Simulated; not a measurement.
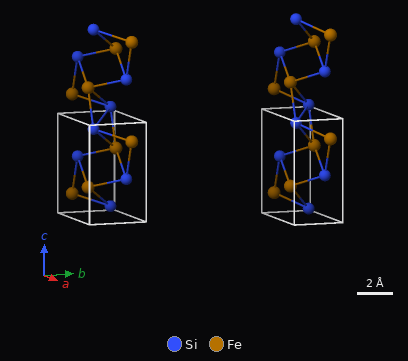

Two geometries of solid FeSi (a generated structure, set up in Pnma) (coarse preliminary run), drawn at one scale. One is the start of a relaxation, the other its converged end. A ball-and-stick model of the cell of the calculation, repeated 1 × 1 × 2 with one cell outlined, seen slightly off an axis.

All numbers below come from DFT PBE, scalar-relativistic, plane waves, PAW. Set-up: plane-wave cutoff 420 eV; k-point mesh 4 × 6 × 4; occupations gaussian; smearing width 0.1 eV; collinear spin; cell and atoms relaxed; force threshold 0.05 eV/Å; at most 60 steps.

### Which one is relaxed?

The right one is the relaxed one. Case: Ni → Fe on all its sites, cell and atoms relaxed. The energy falls by 96.6 meV per atom in 4 accepted moves (6 points after the start). Largest force component: 0.21 eV/Å at the start, 0.027 eV/Å at the end. Pressure: −8.45 GPa at the start and 0.19 GPa at the end. The line search rejected the trial step at point 4 of the run, counted from 0. The SCF was repeated once at an unchanged geometry on a basis and grid sized afresh for the cell, which shifted the energy by 0.1 meV per atom at most. The largest moves relative to the cell, 0.14 Å, are those of Si atoms. Largest moves by element: Si 0.14 Å, Fe 0.01 Å. Cell: a 5.270 → 5.393 Å (+2.3 %), b 3.451 → 2.962 Å (−14.2 %), c 5.746 → 5.999 Å (+4.4 %). Volume −8.3 %. Among the contacts that change: Si–Si 3.451 → 2.962 Å, Si–Si 2.731 → 2.556 Å, Fe–Si 2.461 → 2.371 Å, Fe–Si 2.378 → 2.337 Å. Bond angles that change, for instance: Si–Fe–Si 93.0° → 78.6°, Si–Fe–Si 84.4° → 96.9°, Si–Fe–Si 89.0° → 77.3°. The space group stays Pnma (No. 62). Cost: 2.2 min on 2 threads of Intel(R) Xeon(R) Platinum 8259CL CPU @ 2.50GHz (Skylake/Cascade Lake) (shared host), peak memory 0.69 GiB.
